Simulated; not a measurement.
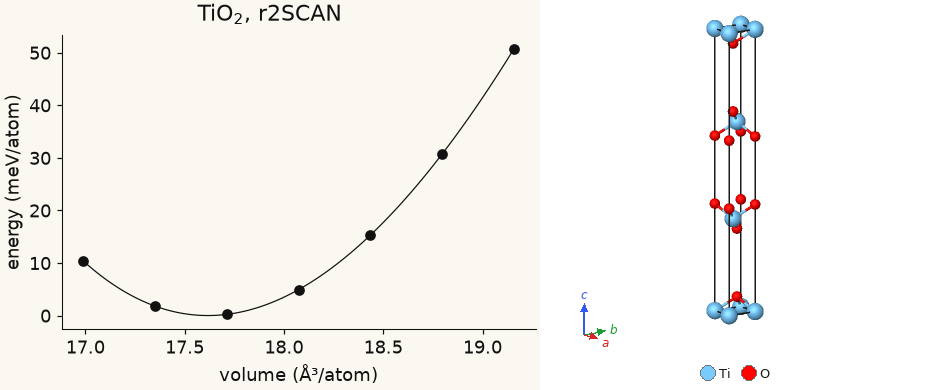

The plot gives the computed energy against volume for TiO₂, space group R-3m (No. 166). The conventional cell is drawn beside the plot.

Cell as given: a = 7.192 Å, b = 7.192 Å, c = 7.192 Å, α = 24.03°, β = 24.03°, γ = 24.03°; 3 atoms.

Calculation: plane-wave DFT, no spin polarisation; energies at scaled volumes of the given cell, shape and fractions fixed, counted from the fit's minimum, third-order Birch-Murnaghan fit. Level: r2SCAN.

k mesh 10×10×10; occupations Fermi–Dirac; smearing width 0.05 eV; potentials built-in PAW; wave cutoff 500 eV; density cutoff 2000 eV.

> What equilibrium volume and bulk modulus follow from the curve?

A third-order Birch–Murnaghan fit gives V0 = 17.62 Å³/atom, B0 = 140 GPa and B′ = 4.2.

Keep in mind: shape and atomic fractions are frozen while scaling, which makes layered, chain and framework solids too stiff.

The computed values:

```json
{"volume (Å³/atom)": "16.99", "energy (meV/atom)": "10.37"}
{"volume (Å³/atom)": "17.35", "energy (meV/atom)": "1.80"}
{"volume (Å³/atom)": "17.71", "energy (meV/atom)": "0.22"}
{"volume (Å³/atom)": "18.07", "energy (meV/atom)": "4.94"}
{"volume (Å³/atom)": "18.44", "energy (meV/atom)": "15.31"}
{"volume (Å³/atom)": "18.80", "energy (meV/atom)": "30.74"}
{"volume (Å³/atom)": "19.16", "energy (meV/atom)": "50.73"}
```

Time and hardware: the r2SCAN equation of state behind this (3 atoms in its input) took 30 s on 2 threads of Intel Xeon 6975P-C (Granite Rapids). The host was shared with other jobs. The program was a development build.
